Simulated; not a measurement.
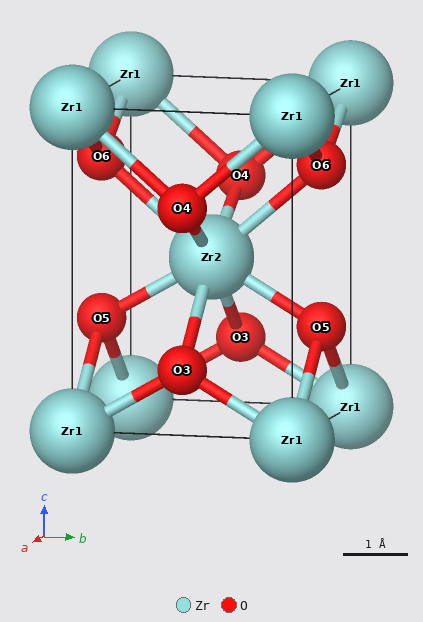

*The structure as given in the input (ball-and-stick view of the cell of the calculation, seen slightly off an axis; atoms are numbered from 1 in the order of the input).*

Near neighbours in the crystal (not all of them lie inside the picture): Zr has 8 O at 2.08 to 2.37 Å; O has 4 Zr at 2.08 to 2.37 Å.

# ZrO₂: field-gradient calculation

ZrO₂ (P4₂/nmc, 6 atoms in the cell), computed with DFT, r2SCAN, plane-wave PAW, default files, scalar-relativistic, no spin polarisation.

It belongs to a series of runs on one base structure; here: functional r2SCAN at the relaxed positions. Figures and captions count atoms from 1; the log counts them from 0 in places.

**Log**
```
Zr: output.efg is read without spin–orbit coupling, which moves field gradients at and beside such atoms by some per cent and up to a factor of two; PAW files take it under magnetization.noncollinear and magnetization.spin_orbit
Engine: dft, aarch64-unknown-linux-gnu
Pseudopotentials: kind: paw
Pseudopotential: Zr, paw, valence charge 12, recommended cutoff 500 eV (meta_gga), Zr.paw
Pseudopotential: O, paw, valence charge 6, recommended cutoff 500 eV (meta_gga), O.paw
Functional definition: r2SCAN
  parameter k0 = 0.174
  parameter k1 = 0.065
  parameter a1 = 4.9479
  exchange = r2scan_x(k0 = k0, k1 = k1, a1 = a1)
  correlation = r2scan_c
Crystal: 6 atoms, lattice volume = 66.949 Å³
Basis set: ecut = 500 eV, 1715 PW (Γ), exchange–correlation on 108×108×160 points (64 copies of the dense FFT grid, shifted against one another)
Bands: 30, of which v1, the nominal top of the filled ones, is band 24 counted from 1 (23 counted from 0)
Symmetry: 16 space group operations
Space group: P42/nmc (ITA 137), of the structure as read, at distance tolerance 4.1e-5 Å
k-points: 60 of 567
Non-local potential: Zr, projectors of the file, l = 0: 3, l = 1: 2, l = 2: 2, l = 3: 2
Non-local potential: O, projectors of the file, l = 0: 2, l = 1: 2, l = 2: 1
PAW form: soft (Blöchl's): semilocal exchange-correlation on the pseudo side does not see the compensation charge
PAW frozen core: Zr, regenerated for the run's functional (the file was generated under x = pbe(κ = 0.804, μ = 0.2195149727645171), c = pbe(β = 0.06672455060314922))
PAW frozen core: O, regenerated for the run's functional (the file was generated under x = pbe(κ = 0.804, μ = 0.2195149727645171), c = pbe(β = 0.06672455060314922))
PAW one-centre angular grid: Zr, 590 points (default); XC on 160 Gauss nodes
PAW one-centre angular grid: O, 302 points (default); XC on 160 Gauss nodes
Initial density: superposition of atomic densities (neutral atoms: chi_scale 0, normalization atom), corrected by the library's trained network
Initial wavefunctions: pseudopotential atomic-orbital guess
Functional: x = r2scan, c = r2scan; τ floored in thin density (d = 2e-4 eV/Å³)
SCF iter   1: F=—  HF=-10676.160527 eV  |F-HF|=—  |Δ(HF+E_count)|=         —  Δρ=1.52e-2  dr2=1.82e-1  dr2_τ=3.88e-1  ethr=1.77e-3  ⟨swp⟩=6.0  Hψ=7461  notcnv=0
preconditioner: auto → Resta (q_TF=auto, 2.581 Å⁻¹)  ε∞=3.8  [insulator: Δε(μ)=4.858 eV  Ē_g=17.894 eV  σ=0.010 eV  W_gap=1.00  n_scr=20 (ndim 8)  ℏωp=30.1 eV  f_vac=0.019  D(μ)=0.00/eV (n_scr^D=0)  ε∞_Penn≈3.8]
SCF iter   2: F=—  HF=-10676.288351 eV  |F-HF|=—  |Δ(HF+E_count)|=   1.28e-1  Δρ=6.61e-3  dr2=1.27e-2  dr2_τ=6.51e-3  ethr=3.80e-4  ⟨swp⟩=2.0  Hψ=3448  notcnv=0  defer=120
SCF iter   3: F=—  HF=-10676.288069 eV  |F-HF|=—  |Δ(HF+E_count)|=   2.82e-4  Δρ=2.77e-3  dr2=2.36e-3  dr2_τ=3.49e-4  ethr=2.64e-5  ⟨swp⟩=2.1  Hψ=3355  notcnv=0  defer=120
SCF iter   4: F=—  HF=-10676.288130 eV  |F-HF|=—  |Δ(HF+E_count)|=   6.10e-5  Δρ=3.91e-4  dr2=4.21e-5  dr2_τ=1.07e-5  ethr=4.91e-6  ⟨swp⟩=2.0  Hψ=3219  notcnv=0  defer=120
SCF iter   5: F=—  HF=-10676.288157 eV  |F-HF|=—  |Δ(HF+E_count)|=   2.67e-5  Δρ=8.42e-5  dr2=4.14e-6  dr2_τ=3.69e-7  ethr=8.77e-8  ⟨swp⟩=2.0  Hψ=3079  notcnv=0  defer=120
SCF iter   6: F=—  HF=-10676.288157 eV  |F-HF|=—  |Δ(HF+E_count)|=   1.12e-7  Δρ=2.56e-5  dr2=4.59e-7  dr2_τ=3.29e-8  ethr=8.63e-9  ⟨swp⟩=2.0  Hψ=2640  notcnv=0  defer=120
SCF iter   7: F=-10676.288157 eV  HF=-10676.288157 eV  |F-HF|=9.75e-9  |Δ(HF+E_count)|=   8.03e-8  Δρ=4.72e-6  dr2=1.64e-8  dr2_τ=3.69e-10  ethr=2.08e-10  ⟨swp⟩=9.7  Hψ=7138  notcnv=0
SCF 1 converged in 7 iterations: F = -10676.288157 eV  dr2 = 1.64e-8
  greatest PAW one-centre occupation: 0.990 electrons in one spin orbital (limit 2), on the Zr atom at site 1 (counted from 0), in its partial waves of l = 1
```

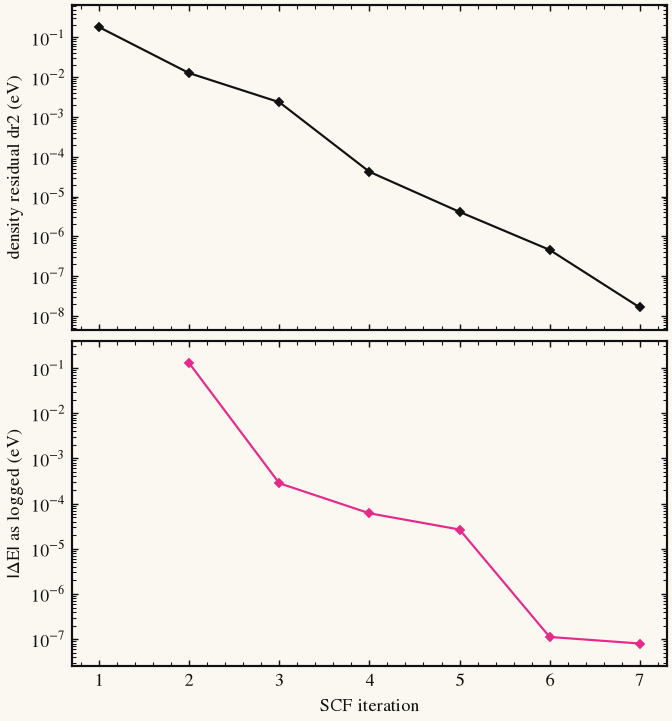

*Convergence of the self-consistent field: density residual dr2 and size of the energy change against the SCF iteration.*

The residual falls at every step.

```
SCF converged after 7 iterations
Free energy (F): -10676.288157 eV
Harris-Foulkes:  -10676.288157 eV  (|F-HF|=9.75e-9)
Internal energy: -10676.288157 eV  (E = F + TS)
E sigma→0 (E₀):  -10676.288157 eV
Fermi energy:    13.278422 eV
--- Per-component energies (eV) ---
  E_band       = -175.863075
  E_kinetic    = 1379.690496
  E_local      = -2328.474646  (includes V_loc(G=0)·N_el)
  E_nonlocal   = 339.267588
  E_hartree    = 770.355755
  E_xc         = -611.393983
  E_vxc        = -853.002062  (∫ρ·V_xc dr)
  E_paw        = -6579.327109  (= ΣΔE_a)
  E_vpaw       = -305.840715  (= ΣTr[D̂ρ^β])
  E_aug_tail   = 0.004091  (compensation charges beyond the density's cutoff)
  E_vtau       = 51.776433  (kinetic-family band-sum trace: ∫τ·v_τ [+ j·A + Jᵃ·Aᵃ] dr)
  E_ewald      = -3645.953102
  E_core_change = -0.457247  (= ΣΔE_core)
  E_smearing   = -0.000000  (= −TS)
  E_closure    = 0.000000  (closes the sum)
  Σ components = -10676.288157   (vs F -10676.288157, Δ=0.00e0)
--- Forces (eV/Å), atoms counted from 1 ---
  atom   1  Zr     0.00000000     0.00000000    -0.00000000
  atom   2  Zr     0.00000000     0.00000000     0.00000000
  atom   3  O      0.00000000     0.00000000    -0.02140644
  atom   4  O      0.00000000     0.00000000    -0.02140644
  atom   5  O      0.00000000     0.00000000     0.02140644
  atom   6  O      0.00000000     0.00000000     0.02140644
  max |Σ_I F_I| component: 0.00e0 eV/Å
--- Stress (GPa, compression-positive) ---
        1.402092       0.000000       0.000000
        0.000000       1.402092       0.000000
        0.000000       0.000000       2.925972
  P = ⅓ Tr σ = 1.9101 GPa (19.101 kbar)
--- PAW observables at the nuclei: V_zz in 10²¹ V/m², potentials from the cell's mean, atoms counted from 1 ---
  atom   1  Zr V_zz =    +5.295159   η = 0.0000   by run symmetry: allowed   C_q = -22.5344 MHz
            electrostatic potential = -5925.537710 V   contact ρ = 490168.802856 e/Å³
  atom   2  Zr V_zz =    +5.295159   η = 0.0000   by run symmetry: allowed   C_q = -22.5344 MHz
            electrostatic potential = -5925.537710 V   contact ρ = 490168.802856 e/Å³
  atom   3  O  V_zz =    +0.947560   η = 0.0717   by run symmetry: allowed   C_q = -0.5861 MHz
            electrostatic potential = -628.844054 V   contact ρ = 2151.606307 e/Å³
  atom   4  O  V_zz =    +0.947560   η = 0.0717   by run symmetry: allowed   C_q = -0.5861 MHz
            electrostatic potential = -628.844054 V   contact ρ = 2151.606307 e/Å³
  atom   5  O  V_zz =    +0.947560   η = 0.0717   by run symmetry: allowed   C_q = -0.5861 MHz
            electrostatic potential = -628.844054 V   contact ρ = 2151.606307 e/Å³
  atom   6  O  V_zz =    +0.947560   η = 0.0717   by run symmetry: allowed   C_q = -0.5861 MHz
            electrostatic potential = -628.844054 V   contact ρ = 2151.606307 e/Å³
--- Band table (eV; the first three rows and the last of 60) ---
  k-point 0: bands = ["-37.9053", "-37.8472", "-15.8087", "-15.2049", "-15.2049", "-15.0888", "-15.0480", "-15.0480", "-7.5989", "-6.3938", "-5.6578", "-5.4195", "5.9593", "6.2328", "6.3888", "6.3888", "8.4750", "8.4750", "9.6759", "9.6759", "10.4158", "10.8466", "10.8466", "10.8595", "15.5458", "16.0582", "16.7074", "16.7948", "18.2261", "18.6102"]
  k-point 1: bands = ["-37.9024", "-37.8501", "-15.7777", "-15.1972", "-15.1972", "-15.1304", "-15.0558", "-15.0558", "-7.5070", "-6.3504", "-5.7679", "-5.4683", "6.1295", "6.4262", "6.4470", "6.4470", "8.2310", "8.2310", "9.8818", "9.8818", "10.0902", "10.5520", "10.8636", "10.8636", "15.5983", "16.1413", "16.7208", "16.7274", "18.4917", "18.8921"]
  k-point 2: bands = ["-37.8944", "-37.8582", "-15.6888", "-15.2426", "-15.1758", "-15.1758", "-15.0778", "-15.0778", "-7.2497", "-6.2259", "-6.0579", "-5.6121", "6.6197", "6.6197", "6.6214", "6.9742", "7.7714", "7.7714", "9.2896", "9.7694", "10.2144", "10.2144", "10.9019", "10.9019", "15.7496", "16.3573", "16.5221", "16.7785", "19.1061", "19.5724"]
  k-point 59: bands = ["-37.8416", "-37.8412", "-15.6634", "-15.6526", "-15.5519", "-15.5345", "-15.2195", "-15.2192", "-5.8989", "-5.8770", "-5.7575", "-5.7272", "6.5596", "6.5986", "7.2089", "7.2613", "8.7302", "8.8899", "9.1024", "9.3280", "9.7478", "9.7853", "10.8243", "10.8518", "16.6400", "16.6472", "17.0338", "17.0468", "18.0477", "18.1657"]
--- Löwdin populations: 6 sites ---
  site symbol       q [e]
     0     Zr     10.4583
     1     Zr     10.4583
     2      O      6.7192
     3      O      6.7192
     4      O      6.7192
     5      O      6.7192
  spilling = 0.004306 (of n_electrons = 48.000000)
```

**File populations.tsv**
```
# site	symbol	l	j	q
# orbitals = lowdin
# n_electrons = 48.000000
# spilling = 0.004306
0	Zr	0_4S	-	1.952542
0	Zr	0_5S	-	0.400904
0	Zr	1_4P	-	5.978946
0	Zr	2_4D	-	2.125945
1	Zr	0_4S	-	1.952542
1	Zr	0_5S	-	0.400904
1	Zr	1_4P	-	5.978946
1	Zr	2_4D	-	2.125945
2	O	0_2S	-	1.723469
2	O	1_2P	-	4.995688
3	O	0_2S	-	1.723469
3	O	1_2P	-	4.995688
4	O	0_2S	-	1.723469
4	O	1_2P	-	4.995688
5	O	0_2S	-	1.723469
5	O	1_2P	-	4.995688
```

This output came from the following input.

**The input**
```yaml
crystal:
  lattice:
    - [3.5961, 0.0, 0.0]
    - [0.0, 3.5961, 0.0]
    - [0.0, 0.0, 5.177]
  atoms:
    - { symbol: Zr, position: [0.0, 0.0, 0.0] }
    - { symbol: Zr, position: [0.5, 0.5, 0.5] }
    - { symbol: O, position: [0.0, 0.5, 0.201189749] }
    - { symbol: O, position: [0.0, 0.5, 0.701189749] }
    - { symbol: O, position: [0.5, 0.0, 0.298810251] }
    - { symbol: O, position: [0.5, 0.0, 0.798810251] }
kpoints:
  mp_grid: { grid: [9, 9, 7] }
scf:
  occupations: { method: fermi_dirac, width: 0.01 }
hamiltonian:
  xc: r2scan
  pseudopotentials: { kind: paw }
output:
  forces: true
  stress: true
  populations: true
  efg:
    quadrupole_moments_barn: { Zr: -0.176, O: -0.02558 }
    contact_densities: true
```

Launched with:
```bash
dft run input.yaml --threads 1 --pin off --max-ram 3072MiB --backend cpu --events-out ev --progress --plain --runs-dir out
```

**Results in brief**

- outcome: converged
- space group (tolerance 0.01 Å): P4₂/nmc (137)
- electrons treated: 48
- free energy: −10676.2882 eV
- Fermi energy: 13.278 eV
- gap on the k-point mesh: 4.55 eV
- pressure: 1.91 GPa
- field gradient V_zz (10²¹ V/m²): Zr 5.30, Zr 5.30, O 0.95, O 0.95, O 0.95, O 0.95
- largest force (length of the vector): 0.021 eV/Å
- hardware: 1 thread of Arm Neoverse N1, 54 GiB of memory available, shared host
- wall time: 42 s
- peak memory: 0.53 GiB

The program warns: the field gradients leave out spin–orbit coupling.
